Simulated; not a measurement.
# BaCoO₃: what the fields show

```
Ba Co O
1.0
     5.58949    0.00000    0.00000
    -2.79475    4.84064    0.00000
     0.00000    0.00000    4.70741
Ba Co O
2 2 6
Direct
  0.33333 0.66667 0.25000
  0.66667 0.33333 0.75000
  0.00000 0.00000 0.00000
  0.00000 0.00000 0.50000
  0.85062 0.70124 0.25000
  0.14938 0.85062 0.75000
  0.29876 0.14938 0.25000
  0.14938 0.29876 0.75000
  0.85062 0.14938 0.25000
  0.70124 0.85062 0.75000
```

Space group P6₃/mmc; spin-polarised.

The calculation used an electronic-structure code, DFT PBEsol, plane waves, PAW.

The density is the valence pseudo-density of a PAW calculation; it isn't the true density close to the nuclei.

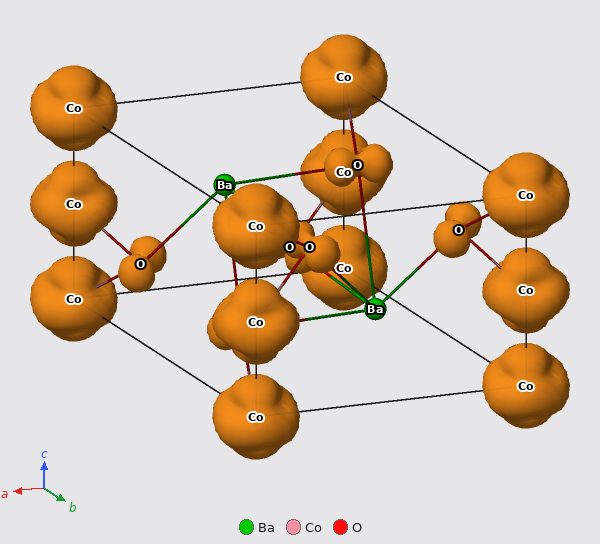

Figure 1. Isosurfaces of the magnetisation density (up minus down) at +0.04 (orange) and −0.04 e/Å³ (purple), seen at an oblique angle. Sticks mark near contacts.

> Which atoms carry the moments, and with what signs?

The largest spin moments sit on Co: +0.7 μB (×2) in one cell of 10 atoms, with smaller moments on other sites: O (up to +0.05 μB): parallel moments (a ferromagnetic arrangement) in this solution. The cell of the calculation (10 atoms) carries 1.9 μB of net spin moment. Only one sign reaches the isovalue.

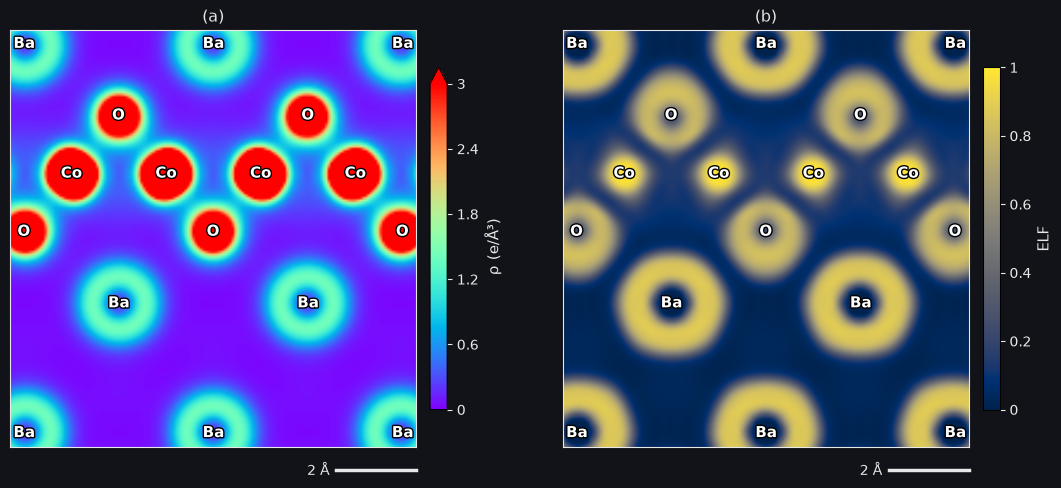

Figure 2. (a) valence charge density (pseudo); (b) ELF on the (110) plane of the conventional cell.

> Interpret the plot.

- The section cuts through Ba, Co and O sites.
- Co–O (1.86 Å): the density is about 0.85 e/Å³ at the midpoint; the ELF peaks at about 0.80 in the valence shell of O, 0.6 Å from its nucleus, and is about 0.25 at the midpoint: no shared electron pair shows on this line.
- Ba–O (2.95 Å): the density is about 0.14 e/Å³ at the midpoint; the ELF is about 0.10 at the midpoint: no shared electron pair shows on this line.
- Between the atoms the lowest density in this plane is 0.03 e/Å³.
- The features right at Ba and Co lie inside the PAW spheres, where the map follows smoothed inner orbitals and isn't to be read closely.

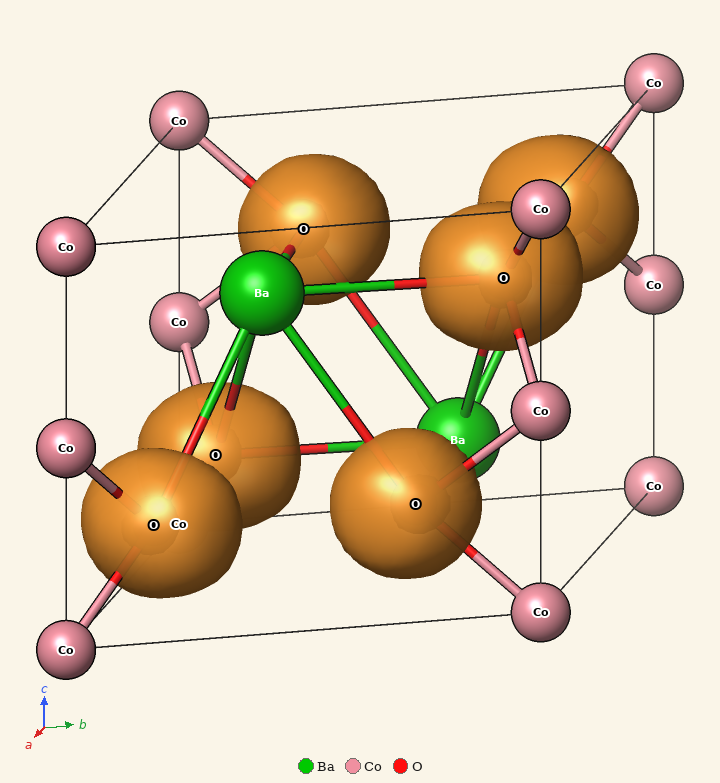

Figure 3. Isosurface of the electron localisation function at 0.65 (orange), seen slightly off an axis. Only the valence region is drawn (cores and ρ < 0.01 e/Å³ removed). Sticks mark near contacts.

> Where are the electrons localised?

The surface consists of six regions wrapped around O (the valence shell of each), counted in one cell of 10 atoms. Any copies at cell faces, edges or corners count once. Along the contacts the grid gives the following. Ba–O (2.80 Å): the ELF is about 0.15 at the midpoint: no localised pair shows between them.

> Does the calculation give a band gap?

It has no gap at the Fermi level in this calculation; for some compounds with open d or f shells that is a failure of the functional, or of the magnetic order tried, and not a property.

The run behind this (10 atoms in its input) took 4.4 min of wall time on one thread of AMD EPYC 9R45 (Zen 5). The host was shared, and the program was a development build.
